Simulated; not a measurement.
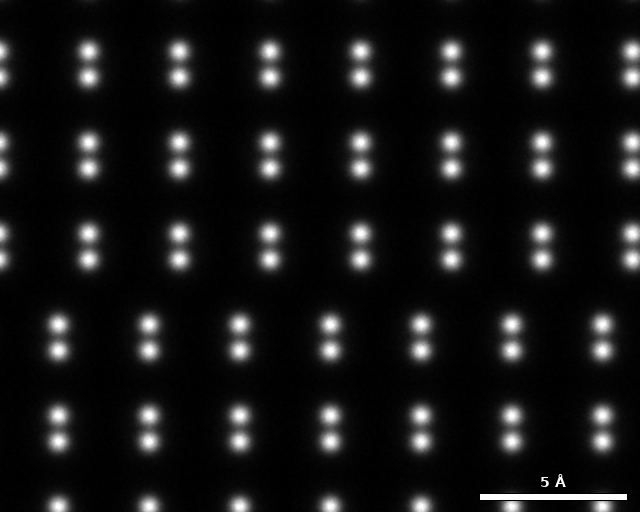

Z-contrast image of Bi (C2/m, No. 12) along [100]. Simulated incoherent Z contrast: every atom adds Z^1.7 spread by a probe of 0.52 Å full width; channelling and multiple scattering are left out. The probe carries 25 % of its weight in a tail 2.5 times as wide. Shot noise was added.

One planar defect was built into the perfect crystal by geometry alone, without relaxation. Host structure: coordinates from a relaxation with the program, DFT PBE, scalar-relativistic, plane waves, PAW.

**Where does the periodic pattern break, and how?**

A planar fault (a stacking fault) runs horizontally about 10 Å below the top edge. The part above it is shifted along the boundary by 1/3 of the 3.12 Å repeat of the rows (1.0 Å to the right, the same as 2.1 Å to the left); both parts keep the same orientation.

Time and hardware: the PBE cell relaxation behind this (2 atoms in its input) took 4.5 min on one thread (processor not recorded). The program was a development build.
